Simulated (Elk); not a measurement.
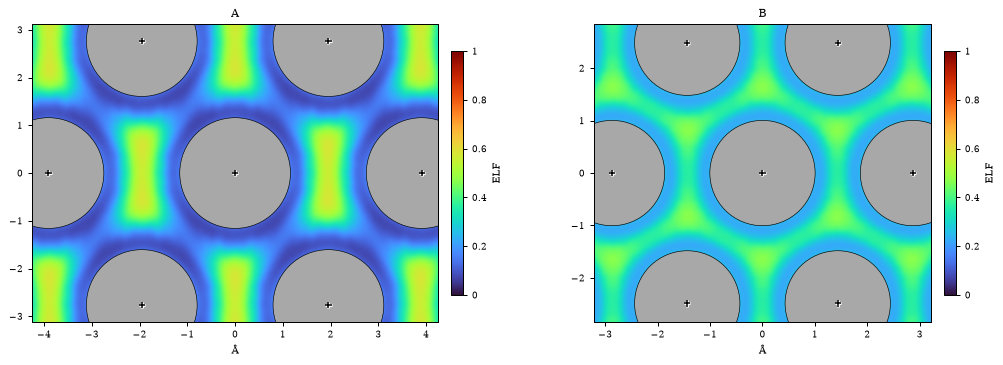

The electron localisation function of 2 systems, each on a plane through atoms (crosses mark nuclei in the plane; grey discs cover the cores).

Computed with Kohn-Sham DFT of a periodic cell, PBE, APW+lo in Elk.

System 1: Lu, the (101) plane of the conventional cell. Space group Im-3m; a cell that goes back to a database of computed crystals (as listed there, or changed since), not necessarily the ambient phase.

System 2: W, the (111) plane of the conventional cell. Space group Fm-3m.

```cif
data_structure
_symmetry_space_group_name_H-M 'P 1'
_symmetry_Int_Tables_number 1
_cell_length_a 4.0600
_cell_length_b 4.0600
_cell_length_c 4.0600
_cell_angle_alpha 90.000
_cell_angle_beta 90.000
_cell_angle_gamma 90.000
_cell_volume 66.92
loop_
_atom_site_label
_atom_site_type_symbol
_atom_site_fract_x
_atom_site_fract_y
_atom_site_fract_z
_atom_site_occupancy
W1 W 0.00000 0.00000 0.00000 1
W2 W 0.50000 0.50000 0.00000 1
W3 W 0.50000 0.00000 0.50000 1
W4 W 0.00000 0.50000 0.50000 1
```

> Which map belongs to which system?

Panel A is system 1, Lu: the plane holds Lu. Lu–Lu (3.38 Å): the ELF is about 0.15 at the midpoint; no localised pair shows between them. Panel B is system 2, W: the plane holds W. W–W (2.87 Å): the ELF is about 0.35 at the midpoint.

Of two timed runs behind this (PBE single point), the shorter took 26 s of wall time and the longer 29 s, on 2 threads of Arm Neoverse N1. Launch command: `OMP_NUM_THREADS=2 elk`. The hosts were shared with other jobs.
